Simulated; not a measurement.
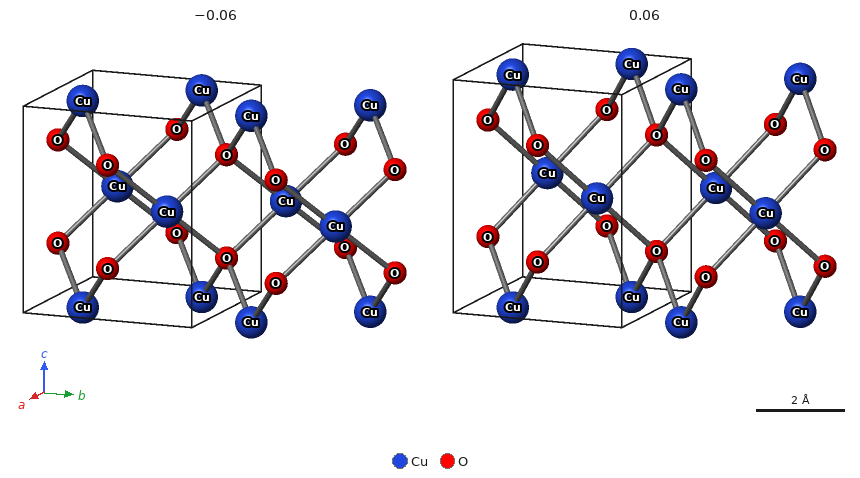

A crystal of CuO (set up in Cccm), under strain along c alone (the other axes held, atoms fixed by symmetry), with energies (extrapolated to zero smearing) counted from the relaxed crystal, which is the row at zero. The picture shows the first and the last member. The picture is a ball-and-stick view of the cell of the calculation, repeated 1 × 2 × 1 with one cell outlined, seen slightly off an axis.

Computed with an electronic-structure code: DFT PBE, scalar-relativistic, plane waves, PAW. Set-up: plane-wave cutoff 420 eV; k-point mesh 8 × 8 × 8; occupations gaussian; smearing width 0.1 eV; no spin polarisation.

```
strain  energy (meV/atom)  a (Å)  b (Å)  c (Å)
 −0.06              45.69  4.164  4.176  4.842
 −0.04              19.59  4.164  4.176  4.945
 −0.02               4.71  4.164  4.176  5.048
   0.0               0.00  4.164  4.176  5.151
  0.02               4.53  4.164  4.176  5.254
  0.04                  ?      ?      ?      ?
  0.06              37.95  4.164  4.176  5.460
```

> Estimate the missing row from the others, and compare with the calculation.

A parabola through three neighbouring rows (0.0, 0.02, 0.06) gives, with Lagrange weights, (−0.3333)(0.00) + (1.0000)(4.53) + (0.3333)(37.95) = 17.18 meV/atom. The calculation gives 17.43 meV/atom (a = 4.164 Å, b = 4.176 Å, c = 5.357 Å). The estimate is 0.25 meV/atom too low. From the first member to the last: Cu–O 1.908 → 2.009 Å.

The whole series:

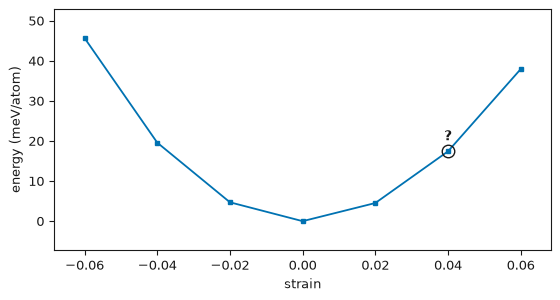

Each member starts from this one structure; whether another phase lies lower wasn't checked.

Run times: 7 of the runs behind this (PBE single point; inputs of 8 atoms) needed 34 to 40 s of wall time each (median 38 s), on one thread of Arm Neoverse V1. Launch command: `dft run input.yaml --threads 1 --pin off --max-ram 2560MiB --backend cpu --events-out ev --progress --plain --runs-dir out`. The hosts were shared with other jobs. The program was a development build.
